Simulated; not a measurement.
System: TaO₂, space group P4_2/mnm (No. 136).

Starting cell:
```yaml
crystal:
  lattice:
    - [4.95094, 0.00000, 0.00000]
    - [0.00000, 4.95094, 0.00000]
    - [0.00000, 0.00000, 2.85082]
  atoms:
    - { symbol: Ta, position: [0.00000, 0.00000, 0.50000] }
    - { symbol: Ta, position: [0.50000, 0.50000, 0.00000] }
    - { symbol: O, position: [0.71344, 0.28656, 0.50000] }
    - { symbol: O, position: [0.28656, 0.71344, 0.50000] }
    - { symbol: O, position: [0.21344, 0.21344, 0.00000] }
    - { symbol: O, position: [0.78656, 0.78656, 0.00000] }
```

Computed with an electronic-structure code: all atoms of one element of a crystal moved along a line, all else fixed, by plane-wave density functional theory with PAW datasets, free energies less that of the undisturbed cell, pressure positive in compression; scalar-relativistic. Level: PBEsol, no spin polarisation.

- wave cutoff: 420 eV
- k mesh: 10×10×16
- occupations: Gaussian
- smearing width: 0.15 eV
- k shift: (0, 0, 0) (mesh steps)
- start: relaxed
- moved element: O
- direction: (1, 0, 0) (Cartesian unit vector)

The points at displacement −0.375, −0.125, 0.25 and 0.5 follow from computed ones by symmetry.

Predict the energy change, force along the direction (sum over moved atoms) and pressure against displacement. The displacement takes the values −0.5000, −0.3750, −0.2500, −0.1250, 0.0000, 0.1250, 0.2500, 0.3125, 0.3750, 0.4375, 0.5000 Å.

The energy rises on both sides of the starting structure, which is therefore the lowest of these points. The energy change is 4.36 eV/cell at displacement −0.5000 Å and 4.36 eV/cell at 0.5000 Å; the lowest computed point is at displacement 0.0000 Å (0.00 eV/cell). The force along the direction (sum over moved atoms) falls from 19.4 eV/Å at displacement −0.5000 Å to −19.4 eV/Å at 0.5000 Å, and changes sign near 0.00 Å. The pressure goes from 37.4 GPa at displacement −0.5000 Å to 37.4 GPa at 0.5000 Å, not monotonically, with a low of 0.0 GPa at 0.0000 Å.

| displacement (Å) | energy change (eV/cell) | force along the direction (sum over moved atoms) (eV/Å) | pressure (GPa) |
| --- | --- | --- | --- |
| −0.5000 | 4.36 | 19.4 | 37.4 |
| −0.3750 | 2.29 | 13.6 | 21.7 |
| −0.2500 | 0.97 | 7.8 | 9.9 |
| −0.1250 | 0.24 | 3.9 | 2.5 |
| 0.0000 | 0.00 | 0.0 | 0.0 |
| 0.1250 | 0.24 | −3.9 | 2.5 |
| 0.2500 | 0.97 | −7.8 | 9.9 |
| 0.3125 | 1.54 | −10.5 | 15.2 |
| 0.3750 | 2.29 | −13.6 | 21.7 |
| 0.4375 | 3.23 | −16.6 | 29.1 |
| 0.5000 | 4.36 | −19.4 | 37.4 |

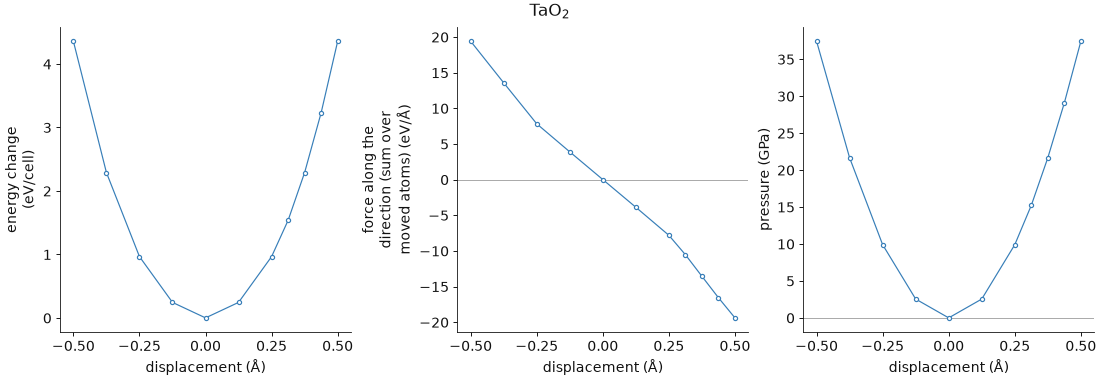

Timing: 7 of the runs behind this (PBEsol single point; inputs of 6 atoms) took 2.8 to 40 s of wall time each (median 29 s), on 1 to 2 threads of AMD EPYC 9R45 (Zen 5) or Intel Xeon 6975P-C (Granite Rapids). Launch command of the longest: `dft run input.yaml --threads 1 --pin off --max-ram 2560MiB --backend cpu --events-out ev --progress --plain --runs-dir out`. The hosts were shared, so the times are rough. The program was a development build.
